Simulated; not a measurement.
**A series of single points on AlRu**

System: AlRu (2 atoms in the cell).
Method: DFT PBE, scalar-relativistic, plane waves, PAW, no spin polarisation.

The 6 runs differ only in the geometry, by a shift of atoms along one path in a fixed cell. The shift s is measured from run 4: Al1 moves along the Cartesian direction (−1.00, 0.00, 0.00). The structure derives from an entry of the Crystallography Open Database.

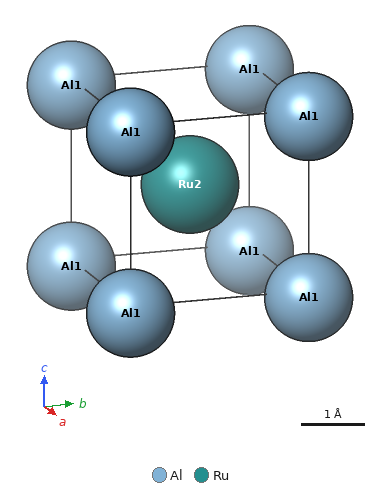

Figure 1. The structure of run 4 (spheres-only view of the cell of the calculation, set on other vectors, seen slightly off an axis; atoms are numbered from 1 in the order of the input). An atom can appear more than once, as a periodic image.

## Input of run 4
```yaml
crystal:
  lattice:
    - [2.9916, 0.0, 0.0]
    - [0.0, 2.9916, 0.0]
    - [0.0, 0.0, 2.9916]
  atoms:
    - { symbol: Al, position: [-0.0376052948, 0.0, 0.0] }
    - { symbol: Ru, position: [0.5, 0.5, 0.5] }
basis:
  ecutwfc: 420
kpoints:
  mp_grid: { grid: [16, 16, 16] }
hamiltonian:
  xc: pbe
scf:
  occupations: { method: gaussian, width: 0.15 }
output:
  forces: true
  stress: true
  eigenvalues: true
```

Command:
```bash
dft run input.yaml --threads 1 --pin off --max-ram 2560MiB --backend cpu --events-out ev --progress --plain --runs-dir out
```

Lattice vectors (Å) and fractional positions of run 4:
```
   2.991600    0.000000    0.000000
   0.000000    2.991600    0.000000
   0.000000    0.000000    2.991600
Al -0.037605  0.000000  0.000000
Ru  0.500000  0.500000  0.500000
```

Run 2 differs from it as follows:
```diff
-    - { symbol: Al, position: [-0.0376052948, 0.0, 0.0] }
+    - { symbol: Al, position: [0.0501403931, 0.0, 0.0] }
```

## Results, with one run withheld

| run | shift s of Al1 (Å) | free energy per atom, from the lowest run given (meV) | pressure (GPa) | force along the path (eV/Å) |
| --- | --- | --- | --- | --- |
| 1 | −0.4125 | 162.13 | 9.31 | 2.280 |
| 2 | −0.2625 | ? | ? | ? |
| 3 | −0.0375 | 0.00 | 3.06 | −0.583 |
| 4 | 0.0000 | 13.65 | 3.59 | −0.873 |
| 5 | 0.1125 | 86.92 | 6.44 | −1.728 |
| 6 | 0.1500 | 121.94 | 7.78 | −2.006 |

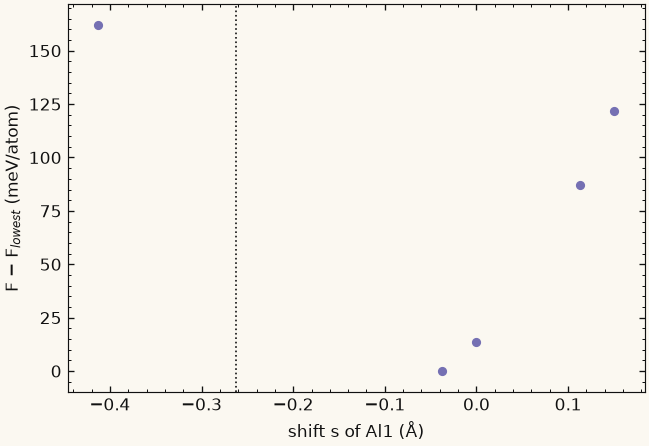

Figure 2. Free energy per atom of the runs given; the dotted line marks run 2.

Fit the runs given and predict run 2.

A cubic polynomial in the coordinate, fitted to the 5 runs given, misses them by at most 0.03 meV per atom. With x = s + 0.0375, it reads F = −0.018869 + 293.55 x + 1914.5 x² − 57.013 x³ (meV per atom). At run 2 it gives 31.50 meV per atom, and the run itself gives 32.71. The slope of the fit gives a force −dF/ds of 1.153 eV/Å along the path (summed over the atoms that move), and the printed forces give 1.161 eV/Å. The fit has its minimum at s = −0.1139 Å.

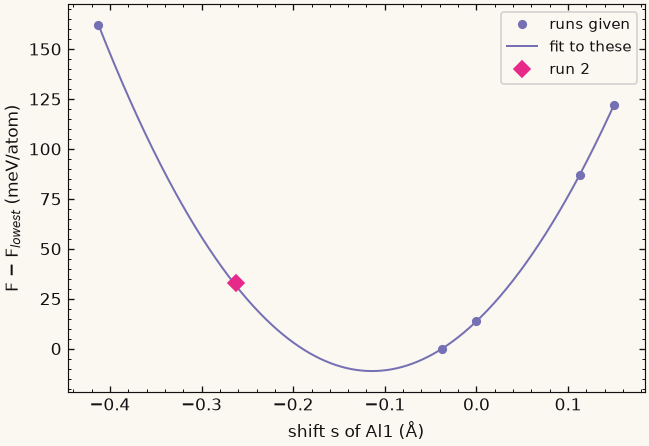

Figure 3. The fit and the withheld run.

## Output, shortened to warnings, some set-up lines, iterations and results (run 2)
```
Basis set: ecut = 420 eV, 485 PW (Γ), exchange–correlation on 40×40×40 points (8 copies of the dense FFT grid, shifted against one another)
Symmetry: 8 space group operations
k-points: 405 of 4096 (time reversal used)
Initial density: superposition of atomic densities (neutral atoms: chi_scale 0, normalization atom), corrected by the library's trained network
[...]
SCF iter   1: F=—  HF=-6417.386573 eV  |F-HF|=—  |Δ(HF+E_count)|=         —  Δρ=3.13e-3  dr2=2.91e-3  ethr=1.77e-3  ⟨swp⟩=5.0  Hψ=27917  notcnv=0
SCF iter   2: F=—  HF=-6417.386227 eV  |F-HF|=—  |Δ(HF+E_count)|=   3.46e-4  Δρ=1.97e-3  dr2=1.31e-3  ethr=1.53e-5  ⟨swp⟩=2.5  Hψ=10501  notcnv=0
SCF iter   3: F=—  HF=-6417.385973 eV  |F-HF|=—  |Δ(HF+E_count)|=   2.54e-4  Δρ=3.20e-4  dr2=1.88e-5  ethr=6.91e-6  ⟨swp⟩=2.1  Hψ=7275  notcnv=0
SCF iter   4: F=—  HF=-6417.385859 eV  |F-HF|=—  |Δ(HF+E_count)|=   1.13e-4  Δρ=1.16e-4  dr2=1.82e-6  ethr=9.91e-8  ⟨swp⟩=2.2  Hψ=7956  notcnv=0
SCF iter   5: F=—  HF=-6417.385859 eV  |F-HF|=—  |Δ(HF+E_count)|=   4.38e-7  Δρ=3.70e-5  dr2=2.60e-7  ethr=9.60e-9  ⟨swp⟩=2.3  Hψ=8383  notcnv=0
SCF iter   6: F=-6417.385859 eV  HF=-6417.385859 eV  |F-HF|=1.31e-9  |Δ(HF+E_count)|=   4.75e-8  Δρ=4.43e-6  dr2=2.15e-9  ethr=5.26e-10  ⟨swp⟩=4.6  Hψ=20568  notcnv=0
SCF 1 converged in 6 iterations: F = -6417.385859 eV  dr2 = 2.15e-9
SCF converged after 6 iterations
Free energy (F): -6417.385859 eV
Harris-Foulkes:  -6417.385859 eV  (|F-HF|=1.31e-9)
Internal energy: -6417.366706 eV  (E = F + TS)
E sigma→0 (E₀):  -6417.376282 eV
Entropy (-TS):   -0.019153 eV (-9.576 meV/atom)
Fermi energy:    16.118069 eV
--- Per-component energies (eV) ---
  E_band       = -119.898434
  E_kinetic    = 543.687662
  E_local      = -1800.665546  (includes V_loc(G=0)·N_el)
  E_nonlocal   = 354.827346
  E_hartree    = 640.063754
  E_xc         = -232.344254
  E_vxc        = -270.876877  (∫ρ·V_xc dr)
  E_paw        = -3929.319187  (= ΣΔE_a)
  E_vpaw       = -226.998152  (= ΣTr[D̂ρ^β])
  E_aug_tail   = -0.000180  (compensation charges beyond the density's cutoff)
  E_ewald      = -1993.616301
  E_smearing   = -0.019153  (= −TS)
  E_closure    = -0.000000  (closes the sum)
  Σ components = -6417.385859   (vs F -6417.385859, Δ=0.00e0)
--- Forces (eV/Å), atoms counted from 1 ---
  atom   1  Al    -1.16068014    -0.00000000     0.00000000
  atom   2  Ru     1.16071406     0.00000000     0.00000000
  max |Σ_I F_I| component: 3.39e-5 eV/Å
--- Stress (GPa, compression-positive) ---
        3.143426      -0.000000       0.000000
       -0.000000       4.934895       0.000000
        0.000000       0.000000       4.934895
  P = ⅓ Tr σ = 4.3377 GPa (43.377 kbar)
```

Timing: 6 timed runs behind this (PBE single point; inputs of 2 atoms) needed 5.1 to 5.3 s of wall time each (median 5.2 s), on one thread of Intel Xeon 6975P-C (Granite Rapids). The hosts were shared, and the program was a development build.
